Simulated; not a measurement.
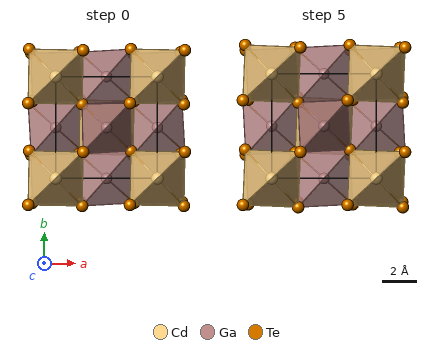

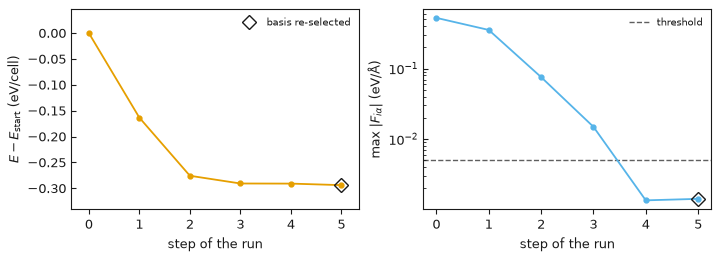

First and last geometry of a relaxation of solid CdGa$_{2}$Te$_{4}$ (set up in I-4), with the history of the run. A polyhedral model of the conventional cell (2 times the calculation's cell), seen along the c axis. Lengths and directions refer to the drawn axes.

Computed with an electronic-structure code, DFT PBE, scalar-relativistic, plane waves, PAW.

Input
```yaml
crystal:
  lattice:
    - [-3.0465, 3.0465, 5.905]
    - [3.0465, -3.0465, 5.905]
    - [3.0465, 3.0465, -5.905]
  atoms:
    - { symbol: Cd, position: [0.0, 0.0, 0.0] }
    - { symbol: Ga, position: [0.75, 0.25, 0.5] }
    - { symbol: Ga, position: [0.5, 0.5, 0.0] }
    - { symbol: Te, position: [0.395, 0.405, 0.53] }
    - { symbol: Te, position: [0.595, 0.125, 0.99] }
    - { symbol: Te, position: [0.875, 0.865, 0.47] }
    - { symbol: Te, position: [0.135, 0.605, 0.01] }
basis:
  ecutwfc: 420
kpoints:
  mp_grid: { grid: [6, 6, 6] }
hamiltonian:
  xc: pbe
scf:
  occupations: { method: gaussian, width: 0.02 }
output:
  forces: true
  stress: true
  eigenvalues: true
relax:
  adjacent_minimum: "off"
  f_tol: 0.005
  max_steps: 80
  cell: { stress_tol: 0.05 }
```

Command:
```bash
dft run input.yaml --threads 4 --pin off --max-ram 9216MiB --backend cpu --events-out ev --progress --plain --runs-dir out
```

**Read the history and describe the run.**

It converged. Over 4 accepted moves (5 points after the start) the energy falls by 0.294 eV per cell of the calculation. Largest force component: 0.52 eV/Å at the start, 0.0014 eV/Å at the end. The pressure goes from 4.38 to −0.01 GPa. The SCF was repeated once at an unchanged geometry on a basis and grid sized afresh for the cell, which shifted the energy by 3.0 meV per cell of the calculation at most. The largest moves relative to the cell, 0.064 Å, are those of Te4, Te5, Te6 and Te7. Te4 goes roughly along [2 −3 1]. Ga and Cd stay in place. The drawn cell changes as follows: a = b 6.093 → 6.267 Å (+2.9 %), c 11.810 → 12.011 Å (+1.7 %); the volume changes by +7.6 %. Among the contacts that change: Ga3–Te4 2.578 → 2.672 Å, Ga2–Te4 2.586 → 2.678 Å, Cd1–Te4 2.785 → 2.867 Å. Among the angles between lasting bonds that change: Te4–Ga2–Te6 116.6° → 119.7°, Ga2–Te6–Ga3 110.5° → 108.4°. The space group stays I-4 (No. 82).
